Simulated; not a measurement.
## Run report: MnAl23As24 (charge +1), single-point calculation (part 2 of 2)

Continued. System: MnAl23As24 (defect cell, 48 atoms in the cell, total charge +1). Method: DFT, PBE, plane waves, PAW, spin-polarised; cutoff 400 eV, 2×2×2 k-mesh, Gaussian smearing of 0.01 eV, collinear spins. The structure derives from a Materials Project entry. The settings are looser than a standard set-up, so the numbers are not reference values.

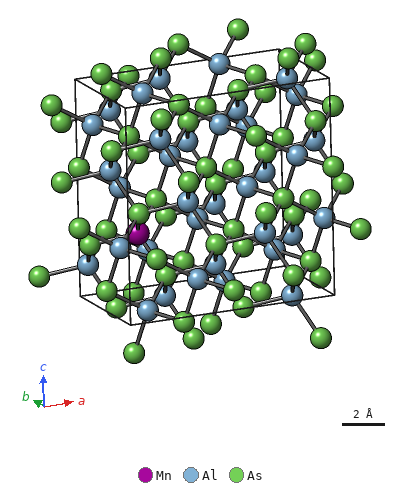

**Figure 1.** The structure as given in the input (ball-and-stick view of the cell of the calculation, seen slightly off an axis; bonded neighbours outside the cell are drawn too).

Output, continued:
```
  k-point 1 ↑: bands = ["-74.8920", "-43.6411", "-43.6315", "-43.6315", "-28.4803", "-28.4803", "-28.4799", "-28.4789", "-28.4789", "-28.4789", ... 62 levels left out ..., "-28.3241", "-28.3241", "-28.3234", "-28.3221", "-28.3221", "-28.3221", "-28.3221", "-28.3220", "-28.3220", "-28.3162", "-28.3162", "-28.3162", "-28.3157", "-28.3157", "-28.3149", "-28.3149", "-28.3149", "-28.3144", "-28.3144", "-28.3144", "-28.3140", "-28.3140", "-28.3140", "-28.3111", "-28.3111", "-28.3111", "-28.3088", "-28.3088", "-28.3088",
      "-28.3079", "-28.3078", "-28.3078", "-28.3075", "-28.3075", "-28.3074", "-28.3038", "-28.3037", "-28.3037", "-28.2999", "-28.2999", "-28.2999", "-28.2996", "-28.2996", "-28.2996", "-28.2990", "-28.2990", "-28.2989", "-28.2920", "-28.2901", "-28.2901", "-28.2812", "-28.2812", "-5.4061", "-5.0469", "-4.9812", "-4.9544", "-4.7292", "-4.5700", "-4.5489", "-4.3061", "-4.2950", "-4.2625", "-4.2472", "-4.1846", "-4.1818", "-4.1772", "-4.1498", "-4.0944", "-4.0786",
      "-4.0073", "-3.8992", "-3.8213", "-3.8165", "-3.7761", "-3.7741", "-3.7669", "0.7948", "0.8824", "0.9348", "0.9525", "0.9617", "0.9836", "0.9884", "1.0295", "1.0536", "1.1702", "1.3220", "1.3438", "1.3500", "1.4374", "1.5122", "1.5361", "1.7920", "2.0126", "2.0889", "2.3132", "2.6335", "2.6526", "2.7432", "2.7983", "2.8700", "2.9604", "2.9786", "3.0958", "3.1553", "3.2379", "3.2964", "3.3610", "3.3939",
      "3.4600", "3.4966", "3.5655", "3.6567", "3.6820", "3.7359", "3.8442", "3.8997", "3.9219", "3.9416", "4.0424", "4.0853", "4.1304", "4.1690", "4.2849", "4.3485", "4.4163", "4.4612", "4.5059", "4.5454", "4.5810", "4.6014", "4.6545", "4.6685", "4.7582", "4.7985", "4.8428", "4.8685", "4.8829", "4.9168", "4.9484", "5.0550", "5.0904", "5.1320", "5.1991", "5.2622", "5.2959", "5.3761", "5.4886", "5.5950",
      "5.7021", "6.0726", "6.2485", "6.3136", "8.3706", "8.3888", "8.4324", "8.4769", "8.5587", "8.6103", "8.6236", "8.9063", "8.9397", "8.9995", "9.0512", "9.0813", "9.1328", "9.2808", "9.3227", "9.3310", "9.3540", "9.3744", "9.4082", "9.4847", "9.5467", "9.5674", "9.6245", "9.6869", "9.7513", "9.8120", "9.9791", "10.0433", "10.0655", "10.0856", "10.1357", "10.1873", "10.2363", "10.2958", "10.3399", "10.4790",
      "10.5344", "10.5876", "10.7337", "10.8278", "10.8514", "10.8926", "10.9539", "11.0449", "11.2114", "11.2494", "11.2744"]
  k-point 0 ↓: bands = ["-71.1595", "-39.9802", "-39.9802", "-39.9680", "-28.4981", "-28.4971", "-28.4971", "-28.4905", "-28.4905", "-28.4899", ... 62 levels left out ..., "-28.3265", "-28.3265", "-28.3250", "-28.3237", "-28.3237", "-28.3237", "-28.3236", "-28.3236", "-28.3235", "-28.3188", "-28.3188", "-28.3188", "-28.3178", "-28.3178", "-28.3172", "-28.3172", "-28.3172", "-28.3169", "-28.3169", "-28.3169", "-28.3168", "-28.3168", "-28.3168", "-28.3129", "-28.3129", "-28.3129", "-28.3106", "-28.3106", "-28.3106",
      "-28.3094", "-28.3093", "-28.3093", "-28.3088", "-28.3088", "-28.3088", "-28.3063", "-28.3063", "-28.3063", "-28.3017", "-28.3017", "-28.3017", "-28.3009", "-28.3009", "-28.3009", "-28.3005", "-28.3005", "-28.3004", "-28.2932", "-28.2917", "-28.2917", "-28.2828", "-28.2828", "-5.4647", "-4.9678", "-4.9653", "-4.9329", "-4.6480", "-4.6444", "-4.6187", "-4.5570", "-4.3779", "-4.3734", "-4.3529", "-4.2482", "-4.2479", "-4.2161", "-3.9373", "-3.9366", "-3.9350",
      "-3.9225", "-3.9048", "-3.9037", "-3.8743", "-3.8620", "-3.8600", "-3.8495", "0.6626", "0.6629", "0.7262", "0.9292", "0.9755", "1.1028", "1.1030", "1.1501", "1.2020", "1.2028", "1.2455", "1.3026", "1.3465", "1.5170", "1.6605", "1.6610", "1.8757", "2.1057", "2.1078", "2.2977", "2.4549", "2.7054", "2.8470", "2.8736", "2.8915", "2.8964", "2.9144", "3.0745", "3.1728", "3.3469", "3.3490", "3.4524", "3.6890",
      "3.7407", "3.7450", "3.8986", "3.9169", "3.9506", "3.9691", "4.0317", "4.0637", "4.1216", "4.1330", "4.1492", "4.1901", "4.2144", "4.2524", "4.5173", "4.5246", "4.5685", "4.5987", "4.6143", "4.6276", "4.6620", "4.7523", "4.7684", "4.7735", "4.7757", "4.8505", "4.9490", "4.9499", "5.0025", "5.0751", "5.0919", "5.1214", "5.1956", "5.2642", "5.2666", "5.2872", "5.2888", "5.8698", "5.8707", "7.3069",
      "7.3168", "7.4849", "7.5161", "7.5558", "8.0980", "8.1716", "8.1878", "8.2100", "8.3475", "8.3522", "8.4142", "8.6398", "8.9748", "9.0844", "9.0910", "9.3064", "9.3127", "9.3619", "9.6359", "9.6416", "9.6927", "9.7019", "9.7510", "9.7669", "9.8738", "9.9547", "9.9722", "10.0814", "10.1035", "10.1737", "10.2335", "10.2707", "10.3105", "10.3515", "10.3733", "10.4260", "10.4867", "10.4918", "10.5110", "10.5362",
      "10.5449", "10.5815", "10.6335", "10.6451", "10.6492", "10.7538", "10.8020", "10.8021", "11.0349", "11.2569", "11.2576"]
  k-point 1 ↓: bands = ["-71.1595", "-39.9802", "-39.9802", "-39.9680", "-28.4981", "-28.4971", "-28.4971", "-28.4905", "-28.4905", "-28.4899", ... 62 levels left out ..., "-28.3265", "-28.3265", "-28.3250", "-28.3237", "-28.3237", "-28.3237", "-28.3236", "-28.3236", "-28.3235", "-28.3188", "-28.3188", "-28.3188", "-28.3178", "-28.3178", "-28.3172", "-28.3172", "-28.3172", "-28.3169", "-28.3169", "-28.3169", "-28.3168", "-28.3168", "-28.3168", "-28.3129", "-28.3129", "-28.3129", "-28.3106", "-28.3106", "-28.3106",
      "-28.3094", "-28.3093", "-28.3093", "-28.3088", "-28.3088", "-28.3088", "-28.3063", "-28.3063", "-28.3063", "-28.3017", "-28.3017", "-28.3017", "-28.3009", "-28.3009", "-28.3009", "-28.3005", "-28.3005", "-28.3004", "-28.2932", "-28.2917", "-28.2917", "-28.2828", "-28.2828", "-5.4225", "-5.0653", "-4.9994", "-4.9722", "-4.7492", "-4.5907", "-4.5697", "-4.3287", "-4.3177", "-4.2865", "-4.2690", "-4.2106", "-4.2034", "-4.1986", "-4.1739", "-4.1169", "-4.1034",
      "-4.0320", "-3.9243", "-3.8478", "-3.8423", "-3.8020", "-3.7972", "-3.7907", "0.7939", "0.8807", "0.9336", "0.9515", "0.9605", "0.9795", "0.9873", "1.0288", "1.0541", "1.1767", "1.3300", "1.3434", "1.3465", "1.4467", "1.5204", "1.5375", "1.8270", "2.0271", "2.1069", "2.3852", "2.6617", "2.6768", "2.8036", "2.8636", "2.9459", "2.9829", "3.0250", "3.1906", "3.2738", "3.3259", "3.3830", "3.4130", "3.5279",
      "3.6021", "3.6999", "3.8436", "3.8626", "3.8868", "3.8955", "3.9614", "3.9726", "4.0717", "4.1466", "4.2640", "4.3018", "4.3672", "4.4125", "4.4455", "4.4849", "4.5023", "4.5735", "4.6057", "4.6346", "4.6932", "4.7138", "4.8034", "4.8231", "4.8260", "4.8571", "4.8770", "4.9104", "4.9692", "5.0243", "5.0651", "5.1604", "5.1888", "5.2358", "5.3507", "5.3930", "5.4420", "5.7169", "5.7939", "7.3213",
      "7.3345", "7.4589", "7.5727", "7.6303", "8.3854", "8.4099", "8.4691", "8.5152", "8.5890", "8.6326", "8.6813", "8.9129", "8.9689", "9.0105", "9.0727", "9.1322", "9.1605", "9.2894", "9.3323", "9.3446", "9.3672", "9.3856", "9.4325", "9.5104", "9.5833", "9.6233", "9.6714", "9.7365", "9.7998", "9.8521", "9.9974", "10.0526", "10.0815", "10.1008", "10.1505", "10.2407", "10.2761", "10.3254", "10.3826", "10.5025",
      "10.5720", "10.6272", "10.7708", "10.8299", "10.8590", "10.9260", "10.9763", "11.0957", "11.2211", "11.2653", "11.2925"]
```

This output came from the following input.

Input file:
```yaml
crystal:
  lattice:
    - [4.0416538597, 7.0003498317, 6.6411715163]
    - [-8.0833077195, 0.0, 6.6411715163]
    - [4.0416538597, -7.0003498317, 6.6411715163]
  atoms:
    - { symbol: Mn, position: [0.1666731844, 0.5000065178, 0.3333398511], spin: 4.0 }
    - { symbol: Al, position: [0.5004439641, 0.8337772975, 0.6671106308] }
    - { symbol: Al, position: [0.3328908898, 0.6681067063, 0.0004796392] }
    - { symbol: Al, position: [0.334773373, 0.1671463059, 0.4995575564] }
    - { symbol: Al, position: [0.1667209895, 0.0007799729, 0.8335020558] }
    - { symbol: Al, position: [0.5014332333, 0.3334514646, 0.167944176] }
    - { symbol: Al, position: [0.8338129726, 0.6662242231, 0.5014400396] }
    - { symbol: Al, position: [0.6668353891, 0.5000543228, 0.8341133062] }
    - { symbol: Al, position: [0.0012775093, 0.8347665666, 0.166784798] }
    - { symbol: Al, position: [0.6674466395, 0.0001687224, 0.3333876562] }
    - { symbol: Al, position: [0.0001181313, 0.3346108427, 0.6680998999] }
    - { symbol: Al, position: [0.8333520133, 0.1666853467, 1.868e-05] }
    - { symbol: Al, position: [0.3332110106, 0.4989171967, 0.6670390116] }
    - { symbol: Al, position: [0.6669766273, 0.8333839137, -8.12963e-05] }
    - { symbol: Al, position: [0.5003723449, 0.666544344, 0.33225053] }
    - { symbol: Al, position: [0.5000505804, 0.1665853704, 0.833643294] }
    - { symbol: Al, position: [0.3339892406, 0.0002535517, 0.1666899844] }
    - { symbol: Al, position: [0.6669202184, 0.333356651, 0.5006559073] }
    - { symbol: Al, position: [2.33177e-05, 0.6673225739, 0.833586885] }
    - { symbol: Al, position: [0.8340695747, 0.4998839324, 0.1662162471] }
    - { symbol: Al, position: [0.1655838633, 0.8337056782, 0.4998776773] }
    - { symbol: Al, position: [0.833252037, 0.0003099606, 0.6667172471] }
    - { symbol: Al, position: [0.1665505991, 0.3328829137, 0.0007362413] }
    - { symbol: Al, position: [-0.0004504196, 0.167402908, 0.3332172657] }
    - { symbol: As, position: [0.2895765603, 0.6229098936, 0.456243227] }
    - { symbol: As, position: [0.6249773764, 0.9583107097, 0.791644043] }
    - { symbol: As, position: [0.4584823355, 0.79190942, 0.1246235627] }
    - { symbol: As, position: [0.4585760866, 0.2912902294, 0.6251490022] }
    - { symbol: As, position: [0.2920565685, 0.1252012458, 0.9585760435] }
    - { symbol: As, position: [0.626120893, 0.4586283799, 0.2923202438] }
    - { symbol: As, position: [0.9579568961, 0.7918156688, 0.6252427533] }
    - { symbol: As, position: [0.7919093768, 0.6253899019, 0.9585345791] }
    - { symbol: As, position: [0.1256535772, 0.9594542263, 0.2919617132] }
    - { symbol: As, position: [0.7918679125, 0.1252427101, 0.4587232352] }
    - { symbol: As, position: [0.1252950466, 0.4589869105, 0.7927875597] }
    - { symbol: As, position: [0.9579890288, 0.2913223622, 0.1246556955] }
    - { symbol: As, position: [0.4578883737, 0.6245839519, 0.7915648843] }
    - { symbol: As, position: [0.7916855713, 0.9576106309, 0.1250978804] }
    - { symbol: As, position: [0.6248982176, 0.791221707, 0.4579172852] }
    - { symbol: As, position: [0.6242772976, 0.291764547, 0.958352238] }
    - { symbol: As, position: [0.4588707852, 0.1250858981, 0.2914586986] }
    - { symbol: As, position: [0.7917525648, 0.4581253653, 0.6255374518] }
    - { symbol: As, position: [0.1247920319, 0.7922041185, 0.9584192315] }
    - { symbol: As, position: [0.9615345831, 0.6236544253, 0.2921753754] }
    - { symbol: As, position: [0.2912506185, 0.958231551, 0.6245550403] }
    - { symbol: As, position: [0.9584312137, 0.1250189047, 0.7909439642] }
    - { symbol: As, position: [0.290321092, 0.4588420421, 0.1282012498] }
    - { symbol: As, position: [0.1255087087, 0.2948679165, 0.4569877586] }
  host:
    lattice:
      - [4.0416538597, 0.0, 0.0]
      - [-2.0208269299, 3.5001749158, 0.0]
      - [0.0, 0.0, 6.6411715163]
    atoms:
      - { symbol: Al, position: [0.3333333333, 0.6666666667, 0.0006951204] }
      - { symbol: Al, position: [0.6666666667, 0.3333333333, 0.5006951204] }
      - { symbol: As, position: [0.3333333333, 0.6666666667, 0.3753048796] }
      - { symbol: As, position: [0.6666666667, 0.3333333333, 0.8753048796] }
total_charge: 1
basis:
  ecutwfc: "400 eV"
  xc_grid: 2
kpoints:
  mp_grid: { grid: [2, 2, 2], shift: [0.5, 0.5, 0.5] }
hamiltonian:
  xc: pbe
scf:
  occupations: { method: gaussian, width: 0.01 }
output:
  forces: true
  eigenvalues: true
magnetization:
  spin_polarized: true
```

Command:
```bash
dft run input.yaml --threads 4 --pin off --max-ram 6144MiB --backend cpu --events-out ev --progress --plain --runs-dir out
```

Results in brief:

| quantity | value |
| --- | --- |
| outcome | converged |
| electrons treated | 443 |
| free energy | −132836.2567 eV |
| Fermi energy | 6.161 eV |
| gap on the k-point mesh | 0.18 eV |
| net moment of the cell | 3.00 μB |
| integrated absolute moment | 4.73 μB |
| largest force (length of the vector) | 0.021 eV/Å |
| hardware | 4 threads of Arm Neoverse V1, 24 GiB of memory available, shared host |
| wall time | 1.9 min (CPU time 6.7 min) |
| peak memory | 4.9 GiB |

Notes:

Settings noted for this run: basis.ecutwfc set to 400 eV (from 420). These settings are looser than, or depart from, a standard set-up, so the numbers are not reference values for this system. Warnings of the run: the cutoff is below the recommended one; no lower state was ruled out.
